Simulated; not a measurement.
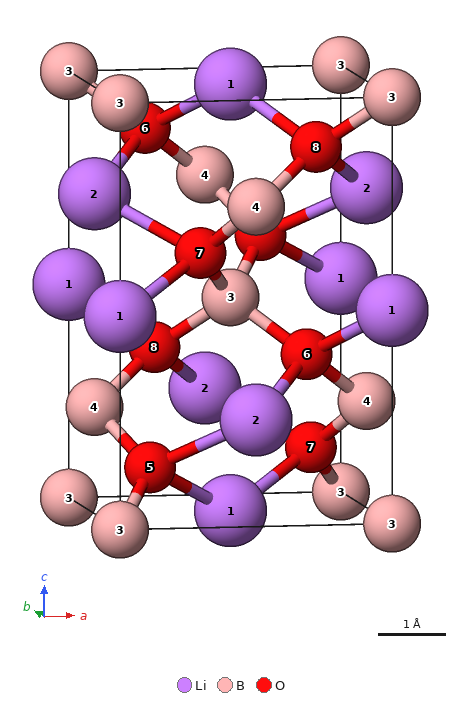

**Figure 1.** The structure (ball-and-stick view of the cell 2 times as large as that of the calculation, set on its symmetry axes, seen slightly off an axis; atoms are numbered from 1 in the order of the input).

Band-structure calculation of LiBO₂

- system: LiBO₂ (I-42d, 8 atoms in the cell)
- method: DFT with r2SCAN, PAW plane waves, no spin polarisation

The structure derives from an entry of the Crystallography Open Database. Figures and captions count atoms from 1; the log counts them from 0 in places.

## Log
```
Engine: dft, x86_64-unknown-linux-gnu
Pseudopotentials: kind: paw
Pseudopotential: Li, paw, valence charge 3, recommended cutoff 500 eV (meta_gga), Li.paw
Pseudopotential: B, paw, valence charge 3, recommended cutoff 500 eV (meta_gga), B.paw
Pseudopotential: O, paw, valence charge 6, recommended cutoff 500 eV (meta_gga), O.paw
Functional definition: r2SCAN
  parameter k0 = 0.174
  parameter k1 = 0.065
  parameter a1 = 4.9479
  exchange = r2scan_x(k0 = k0, k1 = k1, a1 = a1)
  correlation = r2scan_c
Crystal: 8 atoms, lattice volume = 56.596 Å³
Basis set: ecut = 500 eV, 1427 PW (Γ), exchange–correlation on 128×128×128 points (64 copies of the dense FFT grid, shifted against one another)
Bands: 26, of which v1, the nominal top of the filled ones, is band 18 counted from 1 (17 counted from 0)
Symmetry: 8 space group operations
Space group: I-42d (ITA 122), of the structure as read, at distance tolerance 1.2e-3 Å
k-points: 59 of 512 (time reversal used)
Non-local potential: Li, projectors of the file, l = 0: 3, l = 1: 2, l = 2: 1
Non-local potential: B, projectors of the file, l = 0: 2, l = 1: 2, l = 2: 1
Non-local potential: O, projectors of the file, l = 0: 2, l = 1: 2, l = 2: 1
PAW form: soft (Blöchl's): semilocal exchange-correlation on the pseudo side does not see the compensation charge
PAW frozen core: B, regenerated for the run's functional (the file was generated under x = pbe(κ = 0.804, μ = 0.2195149727645171), c = pbe(β = 0.06672455060314922))
PAW frozen core: O, regenerated for the run's functional (the file was generated under x = pbe(κ = 0.804, μ = 0.2195149727645171), c = pbe(β = 0.06672455060314922))
PAW one-centre angular grid: Li, 302 points (default); XC on 327 of its mesh's 2665 points in the sphere
PAW one-centre angular grid: B, 302 points (default); XC on 160 Gauss nodes
PAW one-centre angular grid: O, 302 points (default); XC on 160 Gauss nodes
Initial density: read from a saved state, or passed on in memory by an earlier SCF of this step, an earlier step, the calling program or the single point that the run made first
Initial wavefunctions: pseudopotential atomic-orbital guess
Functional: x = r2scan, c = r2scan; τ floored in thin density (d = 2e-4 eV/Å³)
iter 1 solved again at ethr=2.84e-7 eV; its pass at ethr=3.10e-3 eV (dr2=1.02e-4 eV) is discarded
SCF iter   1: F=-3007.801505 eV  HF=-3007.800411 eV  |F-HF|=1.09e-3  |Δ(HF+E_count)|=         —  Δρ=9.70e-4  dr2=1.08e-4  dr2_τ=3.59e-4  ethr=2.84e-7  ⟨swp⟩=2.2  Hψ=10992  notcnv=0
preconditioner: auto → none  [insulator: Δε(μ)=8.167 eV  Ē_g=20.064 eV  σ=0.100 eV  W_gap=1.00  n_scr=14 (ndim 8)  ℏωp=27.9 eV  f_vac=0.000  D(μ)=0.00/eV (n_scr^D=0)  ε∞_Penn≈2.9]
SCF iter   2: F=-3007.801549 eV  HF=-3007.801342 eV  |F-HF|=2.08e-4  |Δ(HF+E_count)|=   9.30e-4  Δρ=4.66e-4  dr2=1.36e-5  dr2_τ=6.98e-5  ethr=2.84e-7  ⟨swp⟩=2.0  Hψ=2692  notcnv=0
SCF iter   3: F=-3007.801556 eV  HF=-3007.801500 eV  |F-HF|=5.58e-5  |Δ(HF+E_count)|=   1.59e-4  Δρ=2.31e-4  dr2=2.70e-6  dr2_τ=1.80e-5  ethr=3.78e-8  ⟨swp⟩=2.0  Hψ=2254  notcnv=0
SCF iter   4: F=-3007.801557 eV  HF=-3007.801557 eV  |F-HF|=1.32e-7  |Δ(HF+E_count)|=   5.65e-5  Δρ=1.38e-5  dr2=1.86e-8  dr2_τ=3.40e-8  ethr=2.78e-10  ⟨swp⟩=7.5  Hψ=9978  notcnv=0
SCF 1 converged in 4 iterations: F = -3007.801557 eV  dr2 = 1.86e-8
  greatest PAW one-centre occupation: 0.999 electrons in one spin orbital (limit 2), on the Li atom at site 1 (counted from 0), in its partial waves of l = 0
```

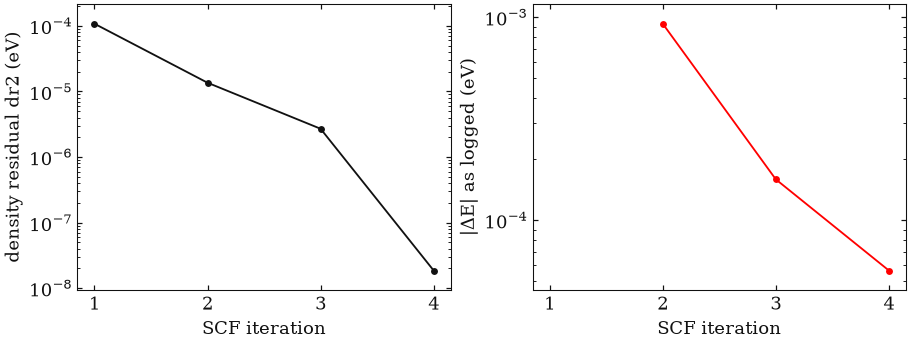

**Figure 2.** Convergence of the self-consistent field: density residual dr2 and size of the energy change against the SCF iteration. The residual falls at every step.

```
NSCF: frozen V_eff on 61 k-points
SCF converged after 4 iterations
Free energy (F): -3007.801557 eV
Harris-Foulkes:  -3007.801557 eV  (|F-HF|=1.32e-7)
Internal energy: -3007.801557 eV  (E = F + TS)
E sigma→0 (E₀):  -3007.801557 eV
Fermi energy:    9.428692 eV
--- Per-component energies (eV) ---
  E_band       = -219.548604
  E_kinetic    = 863.827987
  E_local      = -1633.915819  (includes V_loc(G=0)·N_el)
  E_nonlocal   = 145.688950
  E_hartree    = 551.307650
  E_xc         = -381.106540
  E_vxc        = -541.457129  (∫ρ·V_xc dr)
  E_paw        = -847.395456  (= ΣΔE_a)
  E_vpaw       = -190.105545  (= ΣTr[D̂ρ^β])
  E_aug_tail   = 0.004399  (compensation charges beyond the density's cutoff)
  E_vtau       = 33.793366  (kinetic-family band-sum trace: ∫τ·v_τ [+ j·A + Jᵃ·Aᵃ] dr)
  E_ewald      = -1706.048080
  E_core_change = -0.164648  (= ΣΔE_core)
  E_smearing   = -0.000000  (= −TS)
  E_closure    = 0.000000  (closes the sum)
  Σ components = -3007.801557   (vs F -3007.801557, Δ=0.00e0)
--- Forces (eV/Å), atoms counted from 1 ---
  atom   1  Li    -0.00000000     0.00000000     0.00000000
  atom   2  Li    -0.00000000    -0.00000000     0.00000000
  atom   3  B      0.00000000    -0.00000000     0.00000000
  atom   4  B      0.00000000     0.00000000    -0.00000000
  atom   5  O      0.16729636     0.00000000     0.00000000
  atom   6  O      0.00000000    -0.16729636    -0.00000000
  atom   7  O     -0.16729636     0.00000000    -0.00000000
  atom   8  O      0.00000000     0.16729636     0.00000000
  max |Σ_I F_I| component: 8.67e-19 eV/Å
--- Stress (GPa, compression-positive) ---
        2.086498       0.000000       0.000000
        0.000000       2.086498       0.000000
        0.000000       0.000000       2.499196
  P = ⅓ Tr σ = 2.2241 GPa (22.241 kbar)
--- Band table (eV; the first three rows and the last of 59) ---
  k-point 0: bands = ["-38.4095", "-38.3432", "-16.0769", "-12.9841", "-12.9841", "-12.5489", "-3.8401", "-1.4450", "-1.4450", "-0.7036", "1.2974", "2.8787", "2.9660", "3.8759", "3.8759", "4.5912", "4.5912", "5.0279", "13.3263", "14.3374", "18.1918", "18.1918", "18.9724", "18.9724", "20.1838", "20.4191"]
  k-point 1: bands = ["-38.4069", "-38.3456", "-15.9756", "-13.0105", "-13.0105", "-12.7387", "-3.6440", "-1.2820", "-1.2820", "-0.7846", "1.4164", "2.8236", "2.9273", "3.9091", "3.9091", "4.4726", "4.4726", "4.7075", "13.7917", "14.6025", "17.3107", "17.3107", "19.7858", "19.7858", "20.0603", "20.3134"]
  k-point 2: bands = ["-38.3994", "-38.3526", "-15.6776", "-13.2386", "-13.0730", "-13.0730", "-3.1297", "-1.0051", "-0.8399", "-0.8399", "1.7315", "2.5531", "2.9922", "3.6223", "3.6223", "3.9477", "4.5256", "4.5256", "14.9085", "15.1949", "16.2096", "16.2096", "19.8934", "20.6244", "20.6706", "20.6706"]
  k-point 58: bands = ["-38.3754", "-38.3754", "-14.6148", "-14.6148", "-13.0470", "-13.0470", "-2.5181", "-2.5181", "-0.4625", "-0.4625", "2.0558", "2.0558", "3.2270", "3.2270", "4.4505", "4.4505", "4.5268", "4.5268", "16.6685", "16.6685", "17.6269", "17.6269", "18.8013", "18.8013", "19.1295", "19.1295"]
--- Löwdin populations: 8 sites ---
  site symbol       q [e]
     0     Li      2.2044
     1     Li      2.2044
     2      B      2.4343
     3      B      2.4343
     4      O      6.6147
     5      O      6.6147
     6      O      6.6147
     7      O      6.6147
  spilling = 0.007323 (of n_electrons = 36.000000)
--- Bader charges: 8 sites ---
  site symbol  charge [e]  shift [e]
     0     Li      0.8939     0.0009
     1     Li      0.8939     0.0009
     2      B      2.4349     0.0004
     3      B      2.4349     0.0004
     4      O     -1.6644     0.0003
     5      O     -1.6644     0.0003
     6      O     -1.6644     0.0003
     7      O     -1.6644     0.0003
  estimated error of the sums over rays = 3.1e-4 e
```

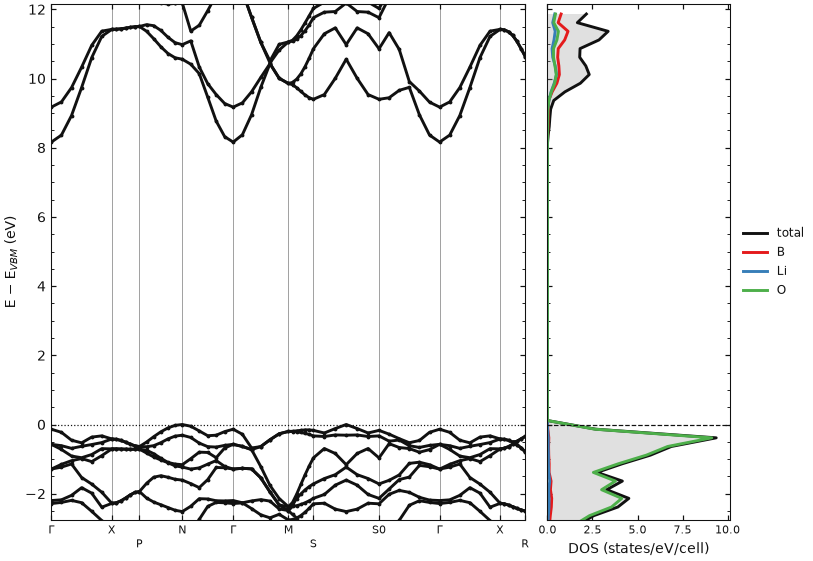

**Figure 3.** Band structure along Γ–X–P–N–Γ–M–S–S0–Γ–X–R and density of states (projected on Löwdin-orthogonalised atomic shells), with energies from the valence-band top. There is a gap of 8.16 eV on this path, indirect, from N to Γ.

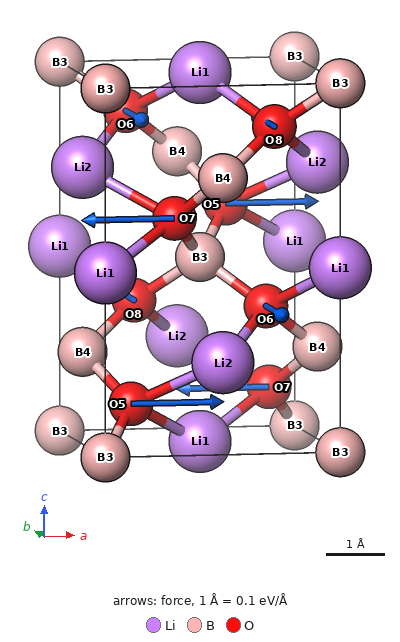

**Figure 4.** Forces on the atoms as blue arrows (ball-and-stick view of the cell 2 times as large as that of the calculation, set on its symmetry axes, seen slightly off an axis; atoms are numbered from 1 in the order of the input). The largest act on all 4 O atoms (0.17 eV/Å). The geometry is not a stationary point of this energy.

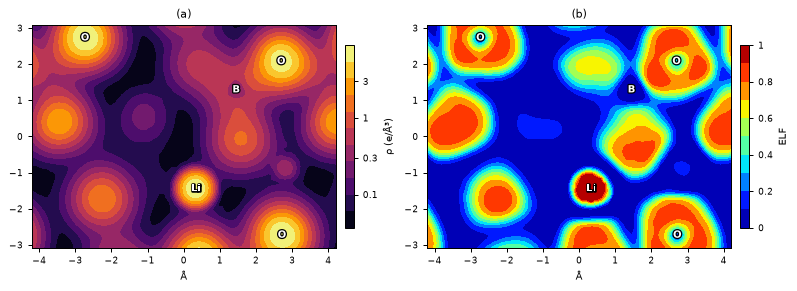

**Figure 5.** (a) valence pseudo-density; (b) electron localisation function on the (111) plane of the conventional cell. The plane passes through Li, B and O nuclei. Away from the nuclei the density in this plane falls to 0.04 e/Å³ at its lowest. The strong features right at Li lie inside the PAW spheres (semicore, d or f shells) and say nothing about bonding. In a PAW calculation such maps are meaningful between the atoms, not at the nuclei.

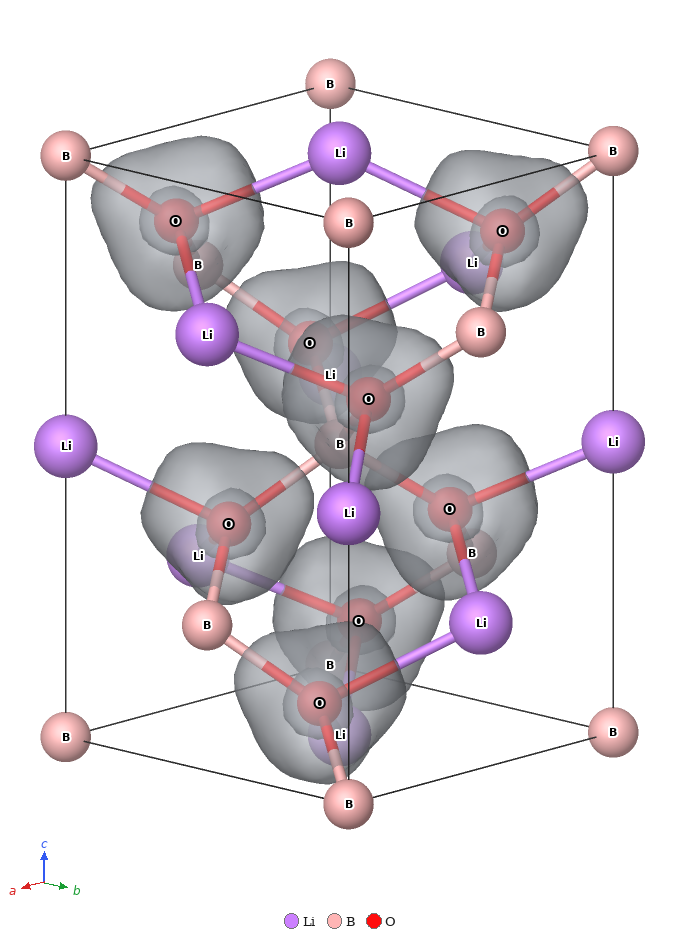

**Figure 6.** Isosurface of the ELF at 0.7 (grey), seen at an oblique angle. Only the valence region is drawn (cores and ρ < 0.01 e/Å³ removed). Sticks mark near contacts. The outline is the cell set on symmetry axes. Values along some short contacts: Li–O (1.95 Å): the ELF is about 0.60 at the midpoint.

This output came from the following input.

## Input file
```yaml
crystal:
  lattice:
    - [0.0, 4.178302, 0.0]
    - [4.178302, 0.0, 0.0]
    - [2.089151, 2.089151, -3.241791]
  atoms:
    - { symbol: Li, position: [0.5, 0.5, 0.0] }
    - { symbol: Li, position: [0.25, 0.75, 0.5] }
    - { symbol: B, position: [0.0, 0.0, 0.0] }
    - { symbol: B, position: [0.75, 0.25, 0.5] }
    - { symbol: O, position: [0.375, 0.2824, 0.75] }
    - { symbol: O, position: [0.7176, 0.125, 0.25] }
    - { symbol: O, position: [0.875, 0.9676, 0.75] }
    - { symbol: O, position: [0.0324, 0.625, 0.25] }
  symmetry: { tolerance: 0.0003 }
kpoints:
  mp_grid: { grid: [8, 8, 8], shift: [0, 0, 0] }
  band_path:
    path:
      - [0.0, 0.0, 0.0]
      - [0.5, 0.5, 0.5]
      - [0.5, 0.5, 0.25]
      - [0.0, 0.5, 0.0]
      - [0.0, 0.0, 0.0]
      - [0.0, 0.0, -0.5]
      - [0.0, 0.29234632, -0.35382684]
      - [0.0, 0.70765368, 0.35382684]
      - [0.0, 0.0, 0.0]
      - [0.5, 0.5, 0.5]
      - [0.29234632, 0.70765368, 0.5]
    npoints: 6
magnetization:
  spin_polarized: false
scf:
  occupations: { method: fermi_dirac }
  lower_state_search: "off"
  max_iter: 200
hamiltonian:
  pseudopotentials: { kind: paw }
  xc: r2scan
basis:
  ecutwfc: 500
  fft_grid_basis: typed
output:
  forces: true
  stress: true
  eigenvalues: true
  bader: true
  populations: true
  elf: true
  write_potential: true
  volumetric_format: npy
  dos:
    e_range: [-12, 8]
    de: 0.05
    projected: { site_lists: { B: [B], Li: [Li], O: [O] } }
  write_density: true
checkpoint:
  read: saved_state
```

Run as:
```bash
dft run input.yaml --threads 1 --pin off --max-ram 2560MiB --backend cpu --events-out ev --progress --plain --runs-dir out
```

## Results in brief

```json
{"quantity": "outcome", "value": "converged"}
{"quantity": "space group (tolerance 0.01 Å)", "value": "I-42d (122)"}
{"quantity": "electrons treated", "value": "36"}
{"quantity": "free energy", "value": "−3007.8016 eV"}
{"quantity": "Fermi energy", "value": "9.429 eV"}
{"quantity": "gap on the k-point mesh", "value": "8.16 eV"}
{"quantity": "pressure", "value": "2.22 GPa"}
{"quantity": "largest force (length of the vector)", "value": "0.167 eV/Å"}
{"quantity": "hardware", "value": "1 thread of an x86-64 CPU, shared host"}
{"quantity": "wall time", "value": "1.7 min"}
{"quantity": "peak memory", "value": "0.53 GiB"}
```
